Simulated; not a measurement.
System: TiAl, space group P4/mmm (No. 123).

Structure:
```
CELL_PARAMETERS angstrom
2.79516 0.00000 0.00000
0.00000 2.79516 0.00000
0.00000 0.00000 4.03874
ATOMIC_POSITIONS crystal
Ti 0.00000 0.00000 0.00000
Al 0.50000 0.50000 0.50000
```

Method: all atoms of one element of a crystal moved along a line, all else fixed, by plane-wave density functional theory with PAW datasets, free energies less that of the undisturbed cell, pressure positive in compression; scalar-relativistic. Level: PBEsol, no spin polarisation.

```json
{"setting": "wave cutoff", "value": "420 eV"}
{"setting": "k mesh", "value": "22×22×16"}
{"setting": "occupations", "value": "Gaussian"}
{"setting": "smearing width", "value": "0.15 eV"}
{"setting": "k shift", "value": "(0, 0, 0) (mesh steps)"}
{"setting": "start", "value": "relaxed"}
{"setting": "moved element", "value": "Al"}
{"setting": "direction", "value": "(0.5774, 0.5774, 0.5774) (Cartesian unit vector)"}
```

What does the calculation give for the energy change, force along the direction (sum over moved atoms) and pressure against displacement? The displacement takes the values −0.100, −0.050, 0.000, 0.025, 0.075 Å.

The energy rises on both sides of the starting structure, which is therefore the lowest of these points. The energy change is 0.0257 eV/cell at displacement −0.100 Å and 0.0144 eV/cell at 0.075 Å; the lowest computed point is at displacement 0.000 Å (0.0000 eV/cell). The force along the direction (sum over moved atoms) falls from 0.5177 eV/Å at displacement −0.100 Å to −0.3861 eV/Å at 0.075 Å, and changes sign near 0.000 Å. The pressure goes from 0.349 GPa at displacement −0.100 Å to 0.201 GPa at 0.075 Å, not monotonically, with a low of 0.011 GPa at 0.000 Å.

| displacement (Å) | energy change (eV/cell) | force along the direction (sum over moved atoms) (eV/Å) | pressure (GPa) |
| --- | --- | --- | --- |
| −0.100 | 0.0257 | 0.5177 | 0.349 |
| −0.050 | 0.0064 | 0.2562 | 0.096 |
| 0.000 | 0.0000 | 0.0000 | 0.011 |
| 0.025 | 0.0016 | −0.1278 | 0.033 |
| 0.075 | 0.0144 | −0.3861 | 0.201 |

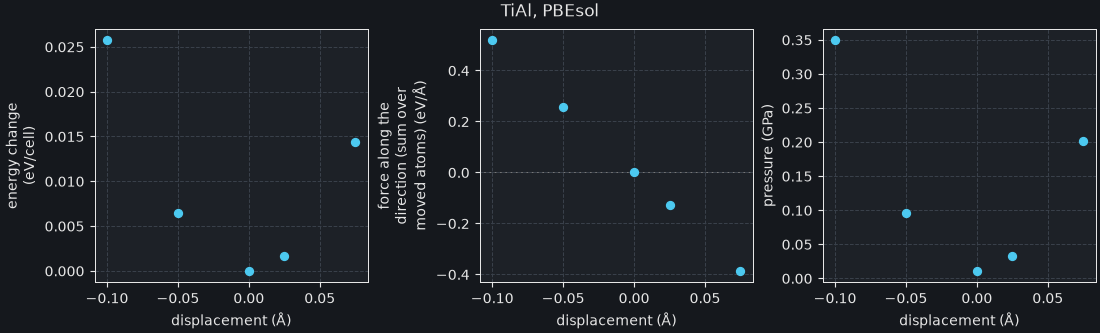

Time and hardware: 5 of the runs behind this (PBEsol single point; inputs of 2 atoms) took 17 to 72 s of wall time each (median 62 s), on one thread of Intel Xeon Platinum 8375C (Ice Lake). Launch command: `dft run input.yaml --threads 1 --pin off --max-ram 2560MiB --backend cpu --events-out ev --progress --plain --runs-dir out`. The hosts were shared, and the program was a development build.
